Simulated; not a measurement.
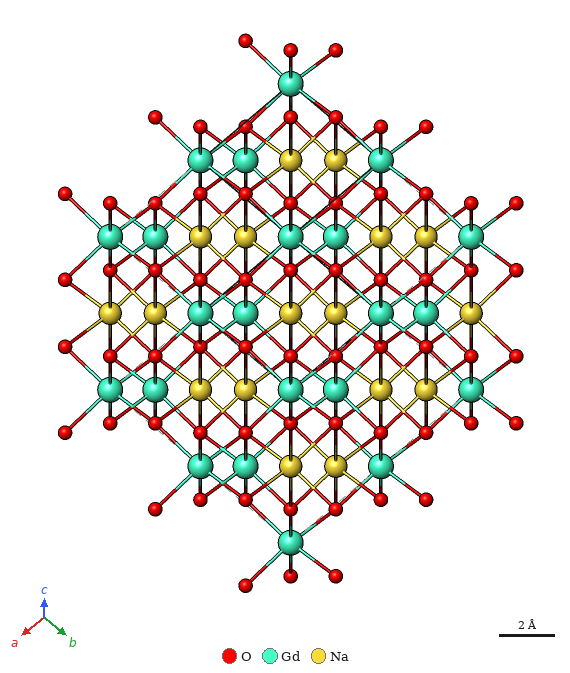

Drawn in the ball-and-stick manner and seen along [111]. Solid lines give the conventional unit cell, repeated here 2×2×1 times. A few atoms beyond the faces are included.

The box has a = 4.661 Å, b = 4.661 Å, c = 10.519 Å, α = 90.00°, β = 90.00°, γ = 90.00°.

Pairs joined by sticks: Gd–O up to 2.90 Å, Na–O up to 2.96 Å (cut-off distances).

The composition is NaGdO2.

### Give the crystal system and centring.

Body-centred tetragonal.

### Give the coordination number of each element.

Numbers of contacts at bonding distance: Na 6, Gd 6 and O 6.

The model was built from a structure as deposited in the Crystallography Open Database. Earlier steps of the study may have refined or changed the cell and positions. It was the input of a calculation with the program.

Timing: the run behind this (8 atoms in its input) needed 37 s of wall time on 2 threads (processor not recorded). The program was a development build.
